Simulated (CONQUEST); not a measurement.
**A series of single points on ZrO2**

System: ZrO2 (P4₂/nmc, 6 atoms in the cell).
Method: Kohn-Sham DFT of a periodic cell, PBE, PseudoDojo NC PBE, no spin polarisation (CONQUEST 1.3).

The 7 runs differ only in the geometry, by an even scaling of the cell at fixed fractional positions. The structure derives from an entry of the Crystallography Open Database.

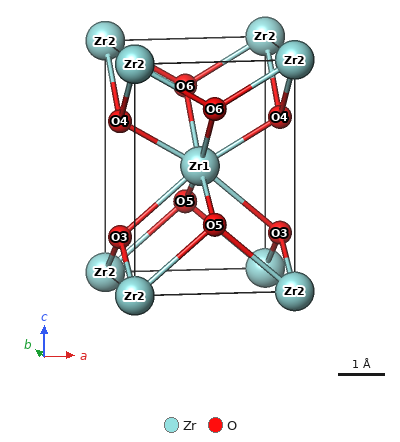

Figure 1. The structure of run 4 (ball-and-stick view of the cell of the calculation, seen slightly off an axis; atoms are numbered from 1 in the order of the input).

### Input of run 4
```
IO.Title ZrO2
IO.Coordinates coords.dat
IO.FractionalAtomicCoords T
IO.Iprint 2
IO.Iprint_init 1
General.NumberOfSpecies 2
General.PseudopotentialType hamann
AtomMove.TypeOfRun static
AtomMove.FullStress T
Grid.PointsAlongX 40
Grid.PointsAlongY 40
Grid.PointsAlongZ 60
DM.SolutionMethod diagon
Diag.MPMesh T
Diag.GammaCentred T
Diag.MPMeshX 7
Diag.MPMeshY 7
Diag.MPMeshZ 5
Diag.kT 0.00183747
minE.SCTolerance 1e-6
SC.MaxIters 100
IO.AtomChargeOutput T
%block ChemicalSpeciesLabel
1 91.220 Zr
2 16.000 O
%endblock
```

Command:
```bash
OMP_NUM_THREADS=1 Conquest
```

Lattice vectors (Å) and fractional positions of run 4:
```
   3.596100    0.000000    0.000000
   0.000000    3.596100    0.000000
   0.000000    0.000000    5.177000
Zr  0.500000  0.500000  0.500000
Zr  0.000000  0.000000  0.000000
O   0.000000  0.500000  0.203000
O   0.000000  0.500000  0.703000
O   0.500000  0.000000  0.297000
O   0.500000  0.000000  0.797000
```

Run 5 has the same physical settings and fractional positions; its lattice vectors (Å) are:
```
   3.619916    0.000000    0.000000
   0.000000    3.619916    0.000000
   0.000000    0.000000    5.211286
```

### Results, with one run withheld

| run | volume per atom (Å³) | free energy per atom, from the lowest run given (meV) | pressure (GPa) | gap on the mesh (eV) |
| --- | --- | --- | --- | --- |
| 1 | 10.489 | 79.44 | 27.23 | 3.07 |
| 2 | 10.712 | 46.45 | 20.07 | 3.02 |
| 3 | 10.935 | 23.15 | 13.55 | 2.96 |
| 4 | 11.158 | 8.18 | 8.28 | 2.91 |
| 5 | 11.381 | ? | ? | ? |
| 6 | 11.604 | 0.00 | −2.13 | 2.80 |
| 7 | 11.828 | 5.78 | −6.13 | 2.75 |

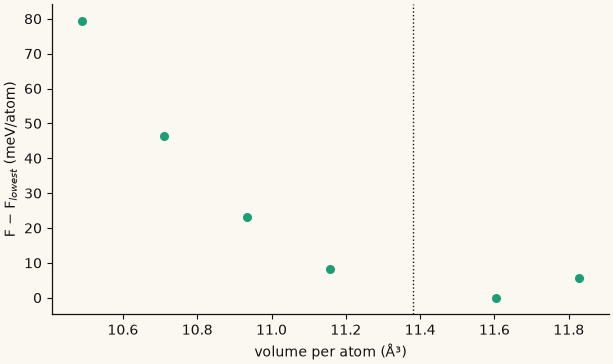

Figure 2. Free energy per atom of the runs given; the dotted line marks run 5.

Estimate the energy of run 5 from the others.

A cubic polynomial in V^(−2/3) (the Birch–Murnaghan form), fitted to the 6 runs given, misses them by at most 0.11 meV per atom. With x = V^(−2/3) − 0.20091 Å⁻², it reads F = 10.977 + 4806.8 x + 5.0796e+05 x² + 4.7145e+05 x³ (meV per atom). At run 5 it gives 0.68 meV per atom, and the run itself gives 0.52. The slope of the fit gives a pressure −dF/dV of 2.79 GPa there, and the run prints 2.90 GPa. The two needn't agree exactly: the fit is approximate, and the printed stress carries an error of its own. The fit has its minimum at 11.511 Å³ per atom, where V d²F/dV² gives 239 GPa. Cell shape and fractional positions are held, so this is the stiffness under even scaling; the relaxed bulk modulus wasn't computed. The gap on the mesh goes, without turning, from 3.07 eV in run 1 to 2.75 eV in run 7; run 5 has 2.85 eV. These are gaps of this functional on this mesh, which can miss the band edges; they aren't the measured gap.

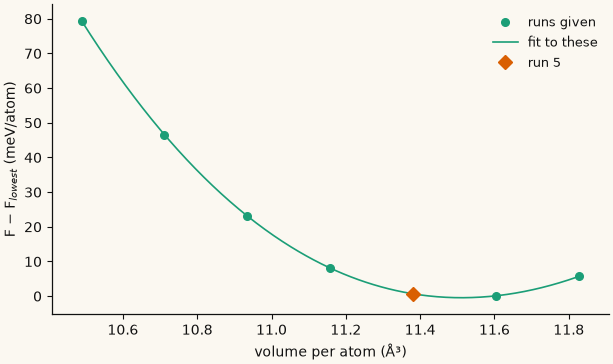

Figure 3. The fit and the withheld run.

### Some lines of the output (run 5)
```
[...]
      Using Fermi-Dirac smearing
          DFT Total Energy                 :      -166.984116554031147 Ha
          Free Energy (E-TS)               :      -167.643640780626555 Ha
          DFT Total Energy                 :      -167.368456923183373 Ha
          DFT Total Energy                 :      -167.564093962850677 Ha
          DFT Total Energy                 :      -167.572334553482364 Ha
          DFT Total Energy                 :      -167.576928872416545 Ha
          DFT Total Energy                 :      -167.576982169446751 Ha
          DFT Total Energy                 :      -167.576982266885580 Ha
          DFT Total Energy                 :      -167.576982278299681 Ha
      |* DFT total energy        =      -167.576982278299681 Ha
    force: Average pressure:      2.89963632 GPa
```

Notes: Points of doubt noted for this run: small atomic basis. With a small basis of atomic orbitals these values can differ much from converged plane-wave results.

Time and hardware: 7 timed runs behind this (PBE equation of state) took 62 to 80 s of wall time each (median 71 s), on one thread of AMD EPYC 7R43 (Zen 3). The hosts were shared, so the times are rough.
